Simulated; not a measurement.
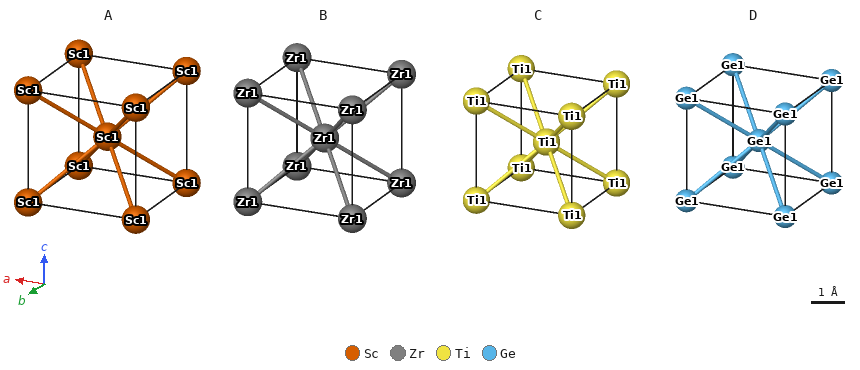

One structure type (space group Im-3m for the parent) with different elements on its sites, each relaxed in cell and atoms to zero pressure (within 0.1 GPa). Style: ball-and-stick. Shown: the conventional cell (2 times the calculation's cell), from a free direction. Lengths and directions refer to the drawn axes.

All numbers below come from an electronic-structure code, DFT PBEsol, scalar-relativistic, plane waves, PAW. (plane-wave cutoff 420 eV; occupations gaussian; smearing width 0.1 eV; no spin polarisation) The k-mesh is chosen for each cell (16×16×16, 18×18×18).

**Give the formulas, and rank the crystals by volume per atom, smallest first.**

C = Ti (16.5 Å³), D = Ge (18.3 Å³), B = Zr (21.8 Å³), A = Sc (23.9 Å³).

Run times: 4 of the runs behind this (PBEsol cell relaxation) needed 7.1 to 13 s of wall time each, on one thread of Arm Neoverse V1. The hosts were shared, so the times are rough. The program was a development build.
